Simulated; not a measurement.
Al2O3

The calculation's input:

```
crystal:
  lattice:
    - [1.500843248, 0.8665122532, 5.9397151934]
    - [-1.500843248, 0.8665122532, 5.9397151934]
    - [0.0, -1.7330245065, 5.9397151934]
  atoms:
    - { symbol: Al, position: [0.80706128, 0.80706128, 0.80706128] }
    - { symbol: Al, position: [0.30673961, 0.30673961, 0.30673961] }
    - { symbol: O, position: [0.97182741, 0.97182741, 0.97182741] }
    - { symbol: O, position: [0.41787587, 0.41787587, 0.41787587] }
    - { symbol: O, position: [0.19349481, 0.19349481, 0.19349481] }
basis:
  ecutwfc: 420
kpoints:
  mp_grid: { grid: [12, 12, 12] }
hamiltonian:
  xc: lda
scf:
  occupations: { method: gaussian, width: 0.05 }
output:
  forces: true
  stress: true
  eigenvalues: true
  write_density: true
  write_potential: true
  elf: true
  volumetric_format: npy
```

Run with:

```sh
dft run input.yaml --threads 1 --pin off --max-ram 2560MiB --backend cpu --events-out ev --progress --plain --runs-dir out
```

Below, planes, directions and counts refer to the conventional cell (a = 3.00 Å, b = 3.00 Å, c = 17.82 Å, α = 90.00°, β = 90.00°, γ = 120.00°).

Space group R3m; a structure from a database of computed crystals, not necessarily the ambient phase; changed on purpose from its base cell (strain +0.000 along x and y, +0.030 along z, atoms carried along); computed pressure about −9 GPa in this cell.

Computed with an electronic-structure code, DFT LDA, scalar-relativistic, plane waves, PAW.

Q: Predict the valence pseudo-density and electron localisation function between the atoms.

A: Al–O (1.98 Å): the density is about 0.52 e/Å³ at the midpoint; the ELF peaks at about 0.85 in the valence shell of O, 0.7 Å from its nucleus, and is about 0.80 at the midpoint.

Q: Does the calculation make it a metal, or give it a gap?

A: It is gapped, with a Kohn–Sham gap of 4.1 eV on the k-point mesh (the band edges may lie off the mesh, which would make the gap smaller).

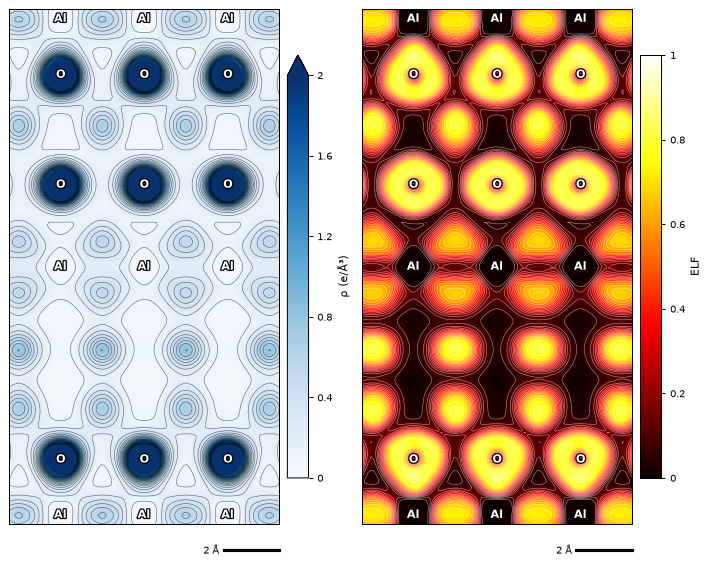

Computed valence pseudo-density and electron localisation function on the (100) plane of the conventional cell, in this order. Atoms just off the plane (Al, 0.9 Å away and O, 0.9 Å away) can leave unmarked features too.

In a PAW calculation such maps are meaningful between the atoms, not at the nuclei.

The LDA single point behind this (5 atoms in its input) took 33 s (wall time) on one thread of Intel Xeon at 2.5 GHz (Skylake/Cascade Lake), with a peak memory of 0.45 GiB. The host was shared, and the program was a development build.
